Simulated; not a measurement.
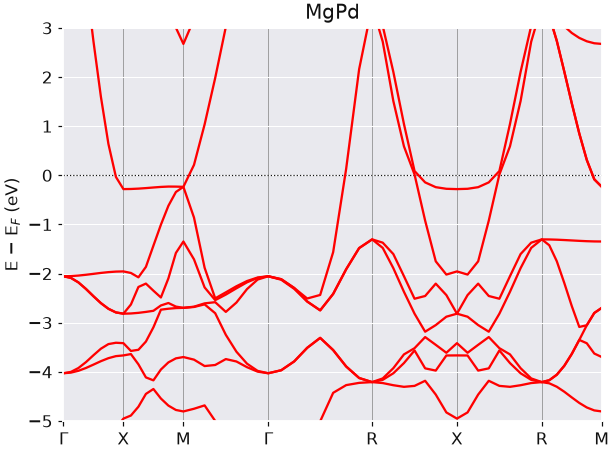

Band structure of MgPd, space group Pm-3m (No. 221), 2 atoms in the cell. Level of theory: DFT, PBE, PAW with the program's default frozen-core files, scalar-relativistic, no spin polarisation, 12×12×12 k mesh, 420 eV cutoff, Fermi-Dirac smearing of 0.03 eV. Energies are counted from the Fermi level. The path runs straight from each named point to the next.

A metal: 2 bands cross the Fermi level along this path. Bands cross the Fermi level on Γ–X, M–Γ, Γ–R, R–X, X–R and R–M, and not on X–M.

The run behind this (2 atoms in its input) took 9.4 s (wall time) on one thread (processor not recorded). The program was a development build.
